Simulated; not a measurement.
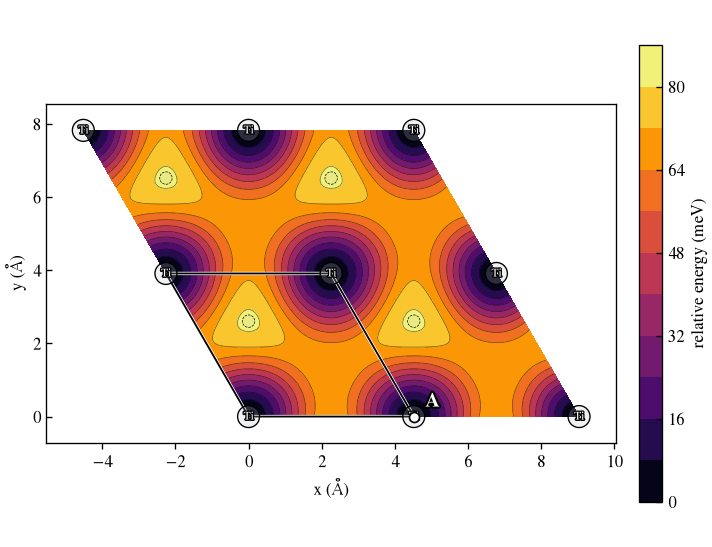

CO on a Ti(111) slab cut from the Im-3m phase, its upper half relaxed before the scan (6 atoms of substrate and one adsorbate in a 1 × 1 cell). 
- CO (O end down) is moved over the surface cell at a fixed height above a rigid substrate; the origin of the map has the adsorbate above Ti6; the height is held at 3.20 Å.
- Places are given modulo a cell vector. The map is drawn in real space over the plane of the surface.
- The grid has 9 × 9 points; 19 points were computed and 62 follow by symmetry.
- Energies are in meV, from the lowest grid point.
- With one adsorbate in each 1 × 1 cell, its nearest image is 4.5 Å away, so neighbouring adsorbates interact. At a fixed height the lowest place need not be the adsorption site. The runs have no spin polarisation; a magnetic state may lie lower.
- All numbers below come from an electronic-structure code, DFT PBE+D3(BJ), scalar-relativistic, plane waves, PAW. Settings: cutoff 420 eV, k-mesh 6×6×1, gaussian smearing 0.1 eV, no spin polarisation.

The picture shows filled contours, labelled circles for the atoms of the top layer and small ones for the second layer, the outline of one cell of the 2 × 2 shown, the point A. Between grid points the surface is interpolated.

Q: What is the easiest way out of the well at A, and how high is the barrier?

A: The easiest path leads from the well at the top site over a surface Ti atom, (0/9, 0/9) of the cell vectors to its copy one period on. Its highest point lies about 69 meV above the bottom of the first well on the interpolated surface, at (8/9, 4/9) of the cell vectors. This is the barrier on the constrained surface; relaxing the other coordinates would change it.

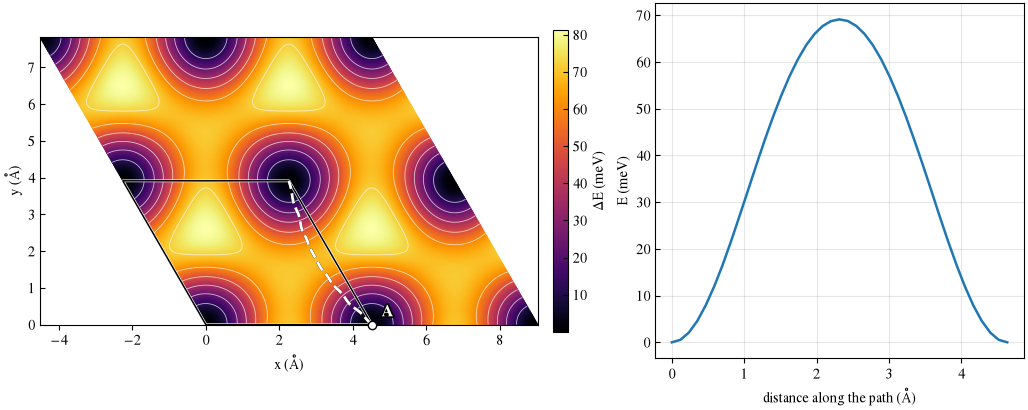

In the figure: a smooth colour map with a few white contour lines, a line along the lowest path, the outline of one cell of the 2 × 2 shown, the energy along the path at the right. Between grid points the surface is interpolated.

PAW datasets: the set soft_1.

The run behind this (8 atoms in its input) took 6.2 min of wall time on one thread of AMD EPYC 9R45 (Zen 5). The command was `dft run input.yaml --threads 1 --pin off --max-ram 3072MiB --backend cpu --events-out ev --progress --plain --runs-dir out`. The host was shared with other jobs. The program was a development build.
